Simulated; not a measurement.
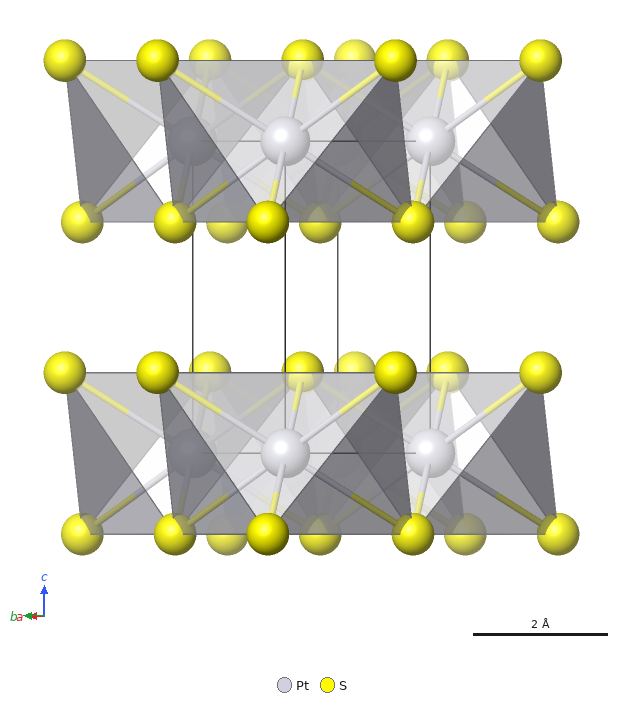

**Figure 1.** The structure (polyhedral view of the cell of the calculation, seen at an oblique angle; polyhedra are completed across the faces of the cell). An atom can appear more than once, as a periodic image.

**Run report: PtS2, band-structure calculation**

The run: band-structure calculation of PtS2 (3 atoms in the cell). Method and program: DFT LDA, scalar-relativistic, plane waves, PAW, no spin polarisation.

The structure derives from an entry of the Crystallography Open Database. Figures and captions count atoms from 1; the log counts them from 0 in places.

Input file
```yaml
crystal:
  lattice:
    - [3.5830653997, 0.0, 0.0]
    - [-1.7915326998, 3.1030256596, 0.0]
    - [0.0, 0.0, 4.6639927029]
  atoms:
    - { symbol: Pt, position: [0.0, 0.0, 0.0] }
    - { symbol: S, position: [0.3333333333, 0.6666666667, 0.2586282044] }
    - { symbol: S, position: [0.6666666667, 0.3333333333, 0.7413717956] }
basis:
  ecutwfc: 420
kpoints:
  mp_grid: { grid: [12, 12, 8] }
  band_path:
    path:
      - [[0.0, 0.0, 0.0], [0.5, 0.0, 0.0], [0.33333333, 0.33333333, 0.0], [0.0, 0.0, 0.0], [0.0, 0.0, 0.5], [0.5, 0.0, 0.5], [0.33333333, 0.33333333, 0.5], [0.0, 0.0, 0.5]]
      - [[0.5, 0.0, 0.5], [0.5, 0.0, 0.0]]
      - [[0.33333333, 0.33333333, 0.5], [0.33333333, 0.33333333, 0.0]]
    npoints: 14
hamiltonian:
  xc: lda
scf:
  occupations: { method: gaussian, width: 0.01 }
  n_extra_bands: 7
output:
  forces: true
  stress: true
  eigenvalues: true
  populations: true
  dos: { projected: true, de: 0.02, nscf_kmesh: { grid: [18, 18, 12] } }
  bader: true
  write_density: true
  write_potential: true
  elf: true
  volumetric_format: npy
```

Run as:
```bash
dft run input.yaml --threads 1 --pin off --max-ram 2560MiB --backend cpu --events-out ev --progress --plain --runs-dir out
```

The program's output
```
scf.n_extra_bands = 7 over 15 filled bands (N_el = 30.0): the run solves 22 bands
Engine: dft, aarch64-unknown-linux-gnu
Pseudopotentials: kind: paw
Pseudopotential: Pt, paw, valence charge 18, recommended cutoff 420 eV (normal), Pt.paw
Pseudopotential: S, paw, valence charge 6, recommended cutoff 420 eV (normal), S.paw
Functional definition: SPW92
  exchange = slater_x
  correlation = pw_c
Crystal: 3 atoms, lattice volume = 51.856 Å³
Basis set: ecut = 420 eV, 993 PW (Γ)
Bands: 22, of which v1, the nominal top of the filled ones, is band 15 counted from 1 (14 counted from 0)
Symmetry: 12 space group operations
Space group: P-3m1 (ITA 164), of the structure as read, at distance tolerance 3.7e-5 Å
k-points: 131 of 1152
Non-local potential: Pt, projectors of the file, l = 0: 3, l = 1: 2, l = 2: 2, l = 3: 1
Non-local potential: S, projectors of the file, l = 0: 2, l = 1: 2, l = 2: 2
PAW form: soft (Blöchl's): semilocal exchange-correlation on the pseudo side does not see the compensation charge
PAW frozen core: Pt, regenerated for the run's functional, and the local potential with it (the file was generated under x = pbe(κ = 0.804, μ = 0.2195149727645171), c = pbe(β = 0.06672455060314922))
PAW frozen core: S, regenerated for the run's functional, and the local potential with it (the file was generated under x = pbe(κ = 0.804, μ = 0.2195149727645171), c = pbe(β = 0.06672455060314922))
PAW one-centre angular grid: Pt, 590 points (default); XC on 64 Gauss nodes
PAW one-centre angular grid: S, 110 points (default); XC on 64 Gauss nodes
Initial density: superposition of atomic densities (neutral atoms: chi_scale 0, normalization atom), corrected by the library's trained network
Initial wavefunctions: pseudopotential atomic-orbital guess
Functional: x = slater, c = lda
SCF iter   1: F=—  HF=-13985.377209 eV  |F-HF|=—  |Δ(HF+E_count)|=         —  Δρ=5.58e-3  dr2=1.19e-2  ethr=1.77e-3  ⟨swp⟩=6.0  Hψ=14967  notcnv=0
preconditioner: auto → Resta (q_TF=auto, 2.490 Å⁻¹)  ε∞=5.2  [insulator: Δε(μ)=0.169 eV  Ē_g=11.794 eV  σ=0.010 eV  W_gap=0.83  n_scr=20 (ndim 8)  ℏωp=24.2 eV  f_vac=0.004  D(μ)=0.37/eV (n_scr^D=0)  ε∞_Penn≈5.2]
SCF iter   2: F=—  HF=-13985.375933 eV  |F-HF|=—  |Δ(HF+E_count)|=   1.28e-3  Δρ=3.21e-3  dr2=4.34e-3  ethr=3.96e-5  ⟨swp⟩=1.5  Hψ=4197  notcnv=0  defer=157
SCF iter   3: F=—  HF=-13985.375127 eV  |F-HF|=—  |Δ(HF+E_count)|=   8.07e-4  Δρ=4.38e-4  dr2=6.82e-5  ethr=1.45e-5  ⟨swp⟩=2.4  Hψ=4087  notcnv=0  defer=290
SCF iter   4: F=—  HF=-13985.375117 eV  |F-HF|=—  |Δ(HF+E_count)|=   9.15e-6  Δρ=1.12e-4  dr2=8.45e-6  ethr=2.27e-7  ⟨swp⟩=2.0  Hψ=3918  notcnv=0  defer=290
SCF iter   5: F=—  HF=-13985.375116 eV  |F-HF|=—  |Δ(HF+E_count)|=   1.23e-6  Δρ=2.77e-5  dr2=3.59e-7  ethr=2.82e-8  ⟨swp⟩=2.6  Hψ=3826  notcnv=0  defer=290
SCF iter   6: F=-13985.375116 eV  HF=-13985.375116 eV  |F-HF|=3.03e-9  |Δ(HF+E_count)|=   2.41e-8  Δρ=4.37e-6  dr2=1.50e-8  ethr=3.33e-10  ⟨swp⟩=13.0  Hψ=19099  notcnv=0
SCF 1 converged in 6 iterations: F = -13985.375116 eV  dr2 = 1.50e-8
  greatest PAW one-centre occupation: 1.000 electrons in one spin orbital (limit 2), on the Pt atom at site 0 (counted from 0), in its partial waves of l = 0
```

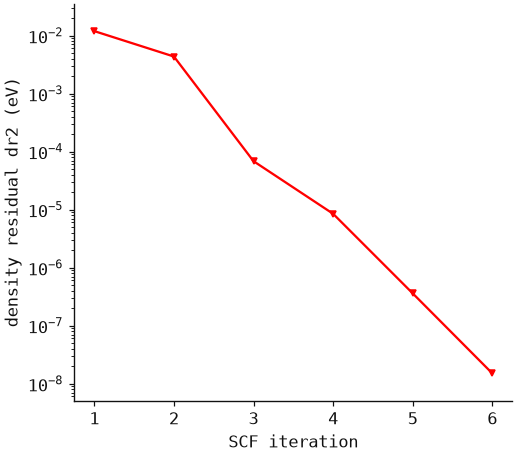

**Figure 2.** Convergence of the self-consistent field: density residual dr2 against the SCF iteration. The residual falls at every step.

```
NSCF: frozen V_eff on 129 k-points
NSCF: frozen V_eff on 394 k-points
SCF converged after 6 iterations
Free energy (F): -13985.375116 eV
Harris-Foulkes:  -13985.375116 eV  (|F-HF|=3.03e-9)
Internal energy: -13985.375098 eV  (E = F + TS)
E sigma→0 (E₀):  -13985.375107 eV
Entropy (-TS):   -0.000018 eV (-0.006 meV/atom)
Fermi energy:    12.207410 eV
--- Per-component energies (eV) ---
  E_band       = -295.752237
  E_kinetic    = 851.511253
  E_local      = -2795.375150  (includes V_loc(G=0)·N_el)
  E_nonlocal   = 264.615243
  E_hartree    = 1083.723241
  E_xc         = -453.173805
  E_vxc        = -478.599639  (∫ρ·V_xc dr)
  E_paw        = -10314.598460  (= ΣΔE_a)
  E_vpaw       = -305.355362  (= ΣTr[D̂ρ^β])
  E_aug_tail   = 0.000166  (compensation charges beyond the density's cutoff)
  E_ewald      = -2622.847851
  E_core_change = 0.770265  (= ΣΔE_core)
  E_smearing   = -0.000018  (= −TS)
  E_closure    = -0.000000  (closes the sum)
  Σ components = -13985.375116   (vs F -13985.375116, Δ=0.00e0)
--- Forces (eV/Å), atoms counted from 1 ---
  atom   1  Pt     0.00000000     0.00000000     0.00000000
  atom   2  S     -0.00000000    -0.00000000    -0.32071240
  atom   3  S      0.00000000     0.00000000     0.32071240
  max |Σ_I F_I| component: 9.25e-18 eV/Å
--- Stress (GPa, compression-positive) ---
       -4.419053      -0.000000      -0.000000
       -0.000000      -4.419053      -0.000000
       -0.000000      -0.000000      -3.681774
  P = ⅓ Tr σ = -4.1733 GPa (-41.733 kbar)
--- Band table (eV; the first three rows and the last of 131) ---
  k-point 0: bands = ["-87.8157", "-41.9539", "-41.9539", "-41.8392", "-3.7638", "-0.2852", "4.5199", "5.0659", "5.0659", "7.9224", "7.9224", "9.6912", "10.5942", "10.5942", "12.2478", "13.3156", "13.3156", "15.6052", "16.9477", "19.3841", "19.3841", "24.2681"]
  k-point 1: bands = ["-87.8158", "-41.9539", "-41.9539", "-41.8392", "-3.6898", "-0.4987", "4.7899", "5.0755", "5.0755", "7.9122", "7.9122", "9.6527", "10.5047", "10.5047", "11.9412", "13.4714", "13.4714", "15.7788", "17.2679", "19.3468", "19.3468", "23.5510"]
  k-point 2: bands = ["-87.8157", "-41.9539", "-41.9539", "-41.8393", "-3.4780", "-1.0015", "5.0992", "5.0992", "5.4526", "7.8893", "7.8893", "9.4956", "10.3086", "10.3086", "11.3033", "13.8468", "13.8468", "16.2723", "17.9559", "19.2058", "19.2058", "22.6155"]
  k-point 130: bands = ["-87.8154", "-41.9676", "-41.9676", "-41.8366", "-1.4182", "-1.4182", "5.1618", "5.1618", "5.6467", "7.4450", "7.4450", "7.4901", "8.3710", "9.6211", "9.6211", "14.1472", "14.1472", "18.7586", "19.4057", "19.8241", "19.8241", "22.2112"]
--- Löwdin populations: 3 sites ---
  site symbol       q [e]
     0     Pt     17.3825
     1      S      6.1860
     2      S      6.1860
  spilling = 0.008182 (of n_electrons = 30.000000)
--- Bader charges: 3 sites ---
  site symbol  charge [e]  shift [e]
     0     Pt      0.3597     0.0115
     1      S     -0.1799     0.0058
     2      S     -0.1799     0.0058
  estimated error of the sums over rays = 5.6e-4 e
```

File bader_charges.tsv
```
# site	symbol	x_ang	y_ang	z_ang	partial_charge_e	electrons	volume_ang3	relative_density_drop	shared_charge_e	partial_wave_shift_e
# quadrature_error_electrons = 5.6e-4
0	Pt	0.0000	0.0000	0.0000	0.35973	77.64027	16.52	-	0.35973	0.01151
1	S	0.0000	2.0687	1.2062	-0.17986	16.17986	17.67	-	-0.17986	0.00576
2	S	1.7915	1.0343	3.4578	-0.17988	16.17988	17.67	-	-0.17988	0.00576
```

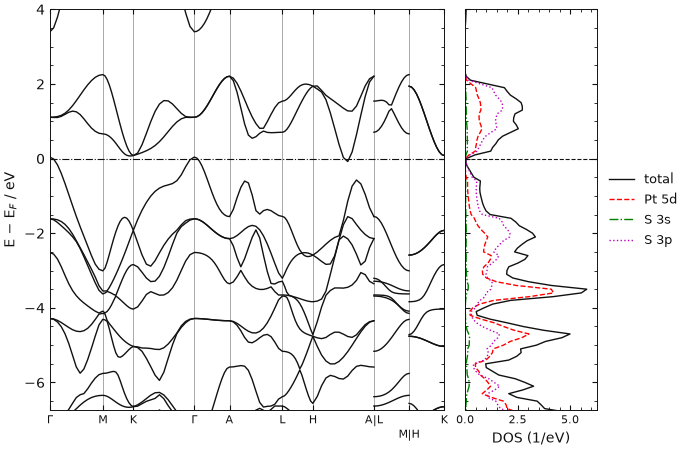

**Figure 3.** Band structure along Γ–M–K–Γ–A–L–H–A|L–M|H–K and density of states (projected on Löwdin-orthogonalised atomic shells), with energies from the Fermi level. Bands cross the Fermi level: a metal at this level of theory.

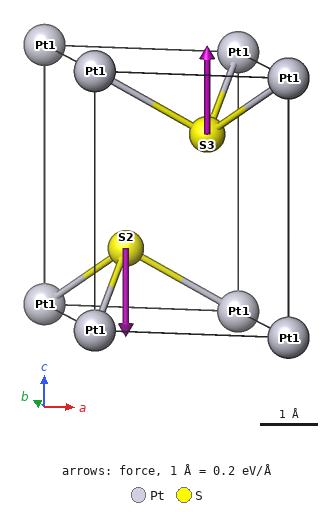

**Figure 4.** Forces on the atoms as pink arrows (ball-and-stick view of the cell of the calculation, seen slightly off an axis; atoms are numbered from 1 in the order of the input). The largest act on S2, S3 (0.32 eV/Å). The geometry is not a stationary point of this energy.

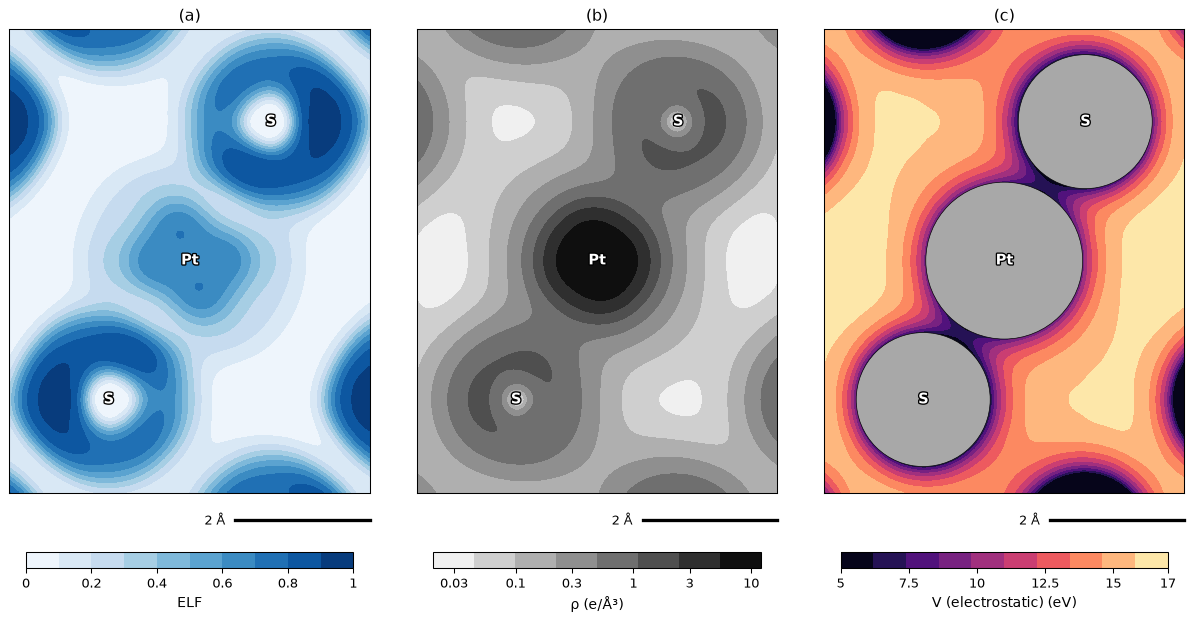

**Figure 5.** (a) electron localisation function; (b) valence charge density (pseudo); (c) electrostatic potential energy of an electron on the (110) plane of the conventional cell. Grey discs, where drawn, cover atomic cores. Pt–S (2.39 Å): the density is about 0.66 e/Å³ at the midpoint; the ELF is about 0.45 at the midpoint. Away from the nuclei the density in this plane falls to 0.03 e/Å³ at its lowest. The strong features right at Pt lie inside the PAW spheres (semicore, d or f shells) and say nothing about bonding. Outside the cores the potential energy rises away from the atoms and is highest about 2.3 Å from the nearest atoms; outside the discs it spans about 11 eV, and its zero is arbitrary. The plotted fields are those of the smooth pseudo-waves, so they aren't physical inside the PAW spheres.

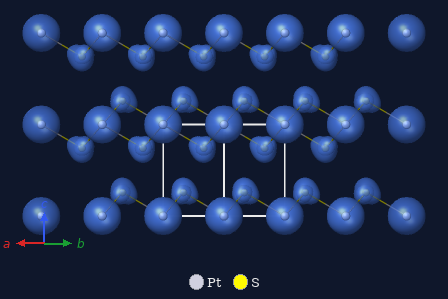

**Figure 6.** Isosurface of the valence electron density at 1 e/Å³ (blue), seen along [110]. Sticks mark near contacts. The outline is the cell set on symmetry axes. At this value the density breaks into separate islands; it holds about 55 % of the electrons treated as valence (semicore included). It is pinched off along the Pt–S (2.39 Å) contacts. On the grid the lowest density along these lines, outside the cores, is 0.66 e/Å³ (Pt–S, 2.39 Å).

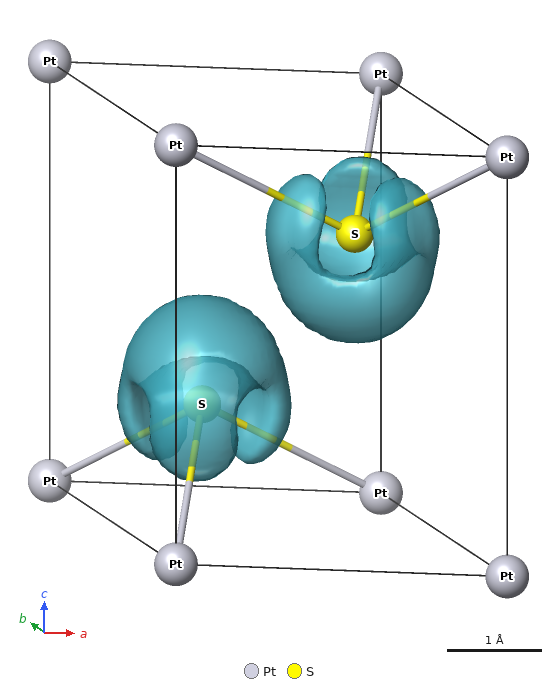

**Figure 7.** Isosurface of the ELF at 0.8 (cyan), seen slightly off an axis. Core shells and regions of very low density are left out. Sticks mark near contacts. The outline is the cell set on symmetry axes. Values along some short contacts: Pt–S (2.39 Å): the ELF is about 0.45 at the midpoint.

Results in brief

```csv
quantity,value
outcome,converged
space group (tolerance 0.01 Å),P-3m1 (164)
electrons treated,30
free energy,−13985.3751 eV
Fermi energy,12.207 eV
gap on the k-point mesh,none (metallic)
pressure,−4.17 GPa
largest force (length of the vector),0.321 eV/Å
hardware,"1 thread of Arm Neoverse V1, 24 GiB of memory available, shared host"
wall time,49 s
peak memory,0.49 GiB
```

Spin–orbit coupling is left out, which matters for Pt.
